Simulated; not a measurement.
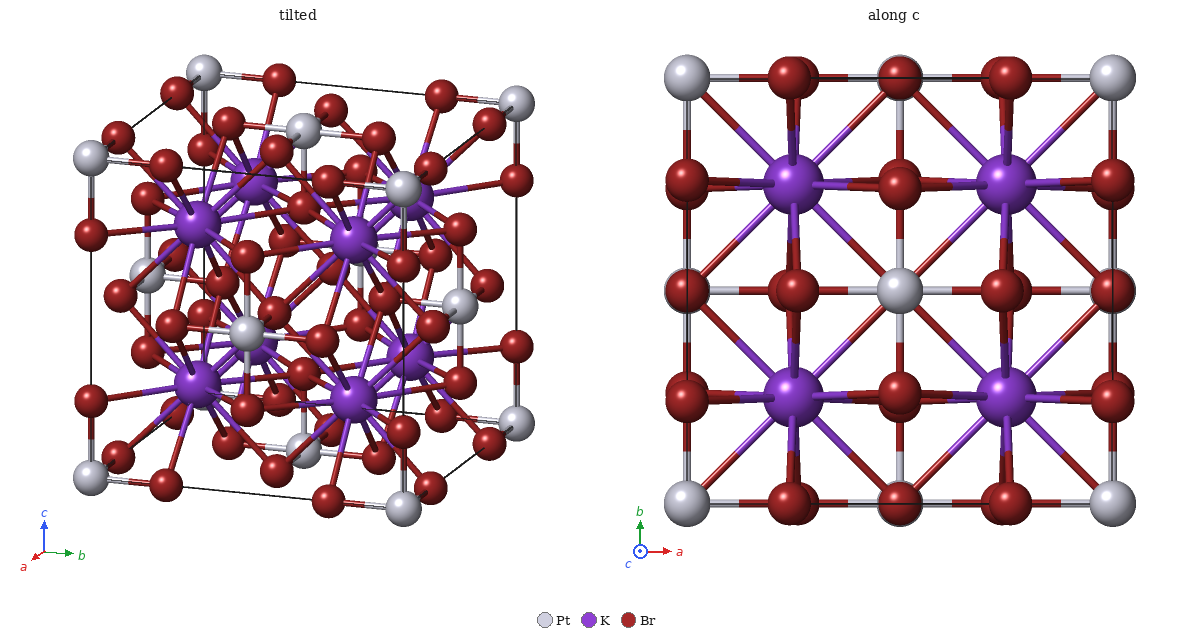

Ball-and-stick drawing of the structure, looking slightly off an axis and along the c axis. The conventional unit cell is outlined; an atom on or near a face, edge or corner is repeated at each equivalent position. Cell: a = 10.44 Å, b = 10.44 Å, c = 10.44 Å, α = 90.00°, β = 90.00°, γ = 90.00°.

The picture shows a structure as deposited in the Crystallography Open Database, scaled to 102.7 % of the listed volume; the geometry isn't optimised. It went into a calculation with the program.

Q: Give a description of the structure.

A: The stoichiometry is K2PtBr6. Space group Fm-3m (No. 225), lattice face-centred cubic. One cell contains 8 K, 4 Pt, 24 Br, 36 atoms in all. Pt is coordinated by six Br in an octahedral arrangement at about 2.5 Å. Each K has twelve Br in a cuboctahedral arrangement at about 3.7 Å. Each Br has four K and one Pt in a distorted square pyramidal arrangement (about 3.7 Å to K, 2.5 Å to Pt). With all bonds counted the structure is a three-dimensional framework. Leaving out the bonds to K, what remains is separate PtBr6 groups.

Computational set-up: DFT, PAW plane waves, r2SCAN, E_cut = 500 eV, k-points about 0.26 Å⁻¹ apart, Fermi-Dirac smearing of 0.023 eV, no spin polarisation.

Q: Classify it as metallic or gapped, with the value.

A: A semiconductor at this level, with a gap of 1.28 eV on the k-mesh.

Q: What charge does Bader's analysis assign to each element?

A: K +0.89 e; Pt +0.67 e; Br -0.41 e.

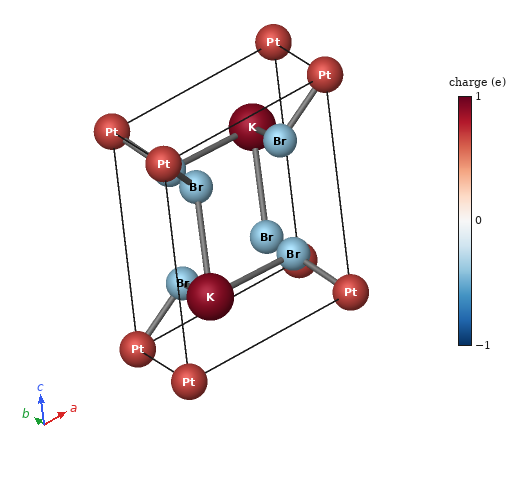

The atoms coloured by those charges. The run's cell of 9 atoms is drawn, so axes and origin can differ from the first picture.

Q: Do the forces and the stress vanish for this geometry?

A: No. The largest force is 0.26 eV/Å, on Br. The pressure is -0.9 GPa, so the cell would contract.

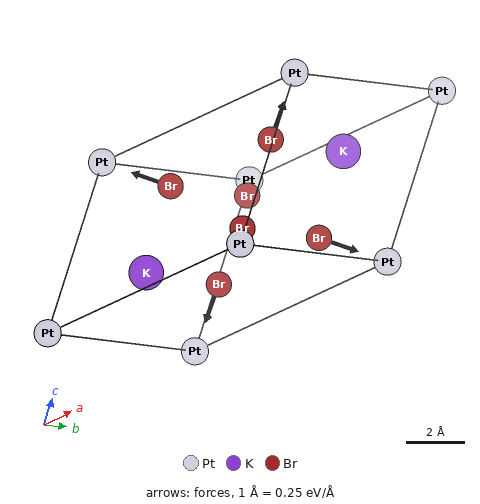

The forces as arrows. The run's cell of 9 atoms is drawn, so axes and origin can differ from the first picture.

Timing: the run behind this (9 atoms in its input) needed 77 s of wall time on one thread (processor not recorded). The program was a development build.
